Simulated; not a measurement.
**Ti (slab): density, localisation and related maps**

The calculation's input:

```
crystal:
  lattice:
    - [3.282, 0.0, 0.0]
    - [0.0, 3.282, 0.0]
    - [0.0, 0.0, 24.846]
  atoms:
    - { symbol: Ti, position: [0.5, 0.5, 0.3018594542] }
    - { symbol: Ti, position: [0.0, 0.0, 0.3679063028] }
    - { symbol: Ti, position: [0.5, 0.5, 0.4339531514] }
    - { symbol: Ti, position: [0.0, 0.0, 0.5] }
    - { symbol: Ti, position: [0.5, 0.5, 0.5660468486] }
    - { symbol: Ti, position: [0.0, 0.0, 0.6320936972] }
    - { symbol: Ti, position: [0.5, 0.5, 0.6981405458] }
hamiltonian:
  xc: pbe
  pseudopotentials: { kind: paw }
kpoints:
  mp_grid: { grid: [8, 8, 1] }
scf:
  occupations: { method: fermi_dirac, width: 0.05 }
output:
  forces: true
  eigenvalues: true
  write_density: true
  write_potential: true
  elf: true
  volumetric_format: npy
```

Run with:

```sh
dft run input.yaml --threads 4 --pin off --max-ram 11264MiB --backend cpu --events-out ev --progress --plain --runs-dir out
```

Not relaxed (largest force 0.6 eV/Å).

These are results of Kohn-Sham DFT of a periodic cell, PBE, built-in PAW, not measurements.

Core electrons are frozen (PAW), and the valence fields are smoothed inside the atomic spheres.

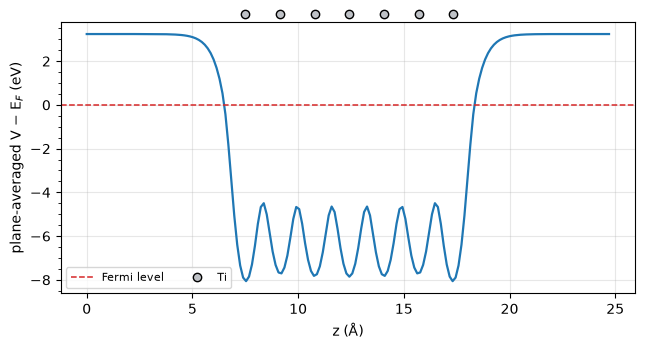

Figure 1. Plane average of the electrostatic potential (local pseudopotential plus Hartree) felt by an electron across the slab. Circles mark the heights of the atoms.

Q: Read off the work function of this surface.

A: The potential is flat in the vacuum, 3.2 eV above the Fermi level; this is the work function, the same on both faces.

Q: What are the slab's thickness and the vacuum gap?

A: The outermost nuclei are 9.8 Å apart, in 7 atomic planes; the rest of the cell's height, 15.0 Å, is vacuum.

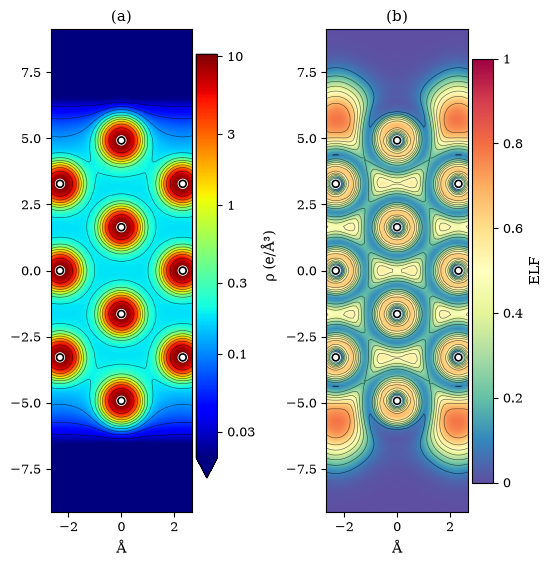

Figure 2. (a) valence electron density; (b) electron localisation function on the (11̄0) plane of the calculation cell, a cut from vacuum to vacuum. Circles mark the nuclei in the plane (Ti).

Q: What do the fields say about this system?

A: The plane passes through Ti nuclei. Ti–Ti (2.84 Å): the density is about 0.19 e/Å³ at the midpoint; the ELF is about 0.20 at the midpoint: no localised pair shows between them. The density dies away to nearly zero in the vacuum. The features right at Ti lie inside the PAW spheres, where the map follows smoothed inner orbitals and isn't to be read closely.

Q: Does the calculation give a band gap?

A: It is metallic or semimetallic at this level of theory: no gap opens.

The run behind this (7 atoms in its input) took 3.7 s of wall time on 4 threads of Arm Neoverse V2, with a peak memory of 0.73 GiB. The host was shared with other jobs. The program was a development build.
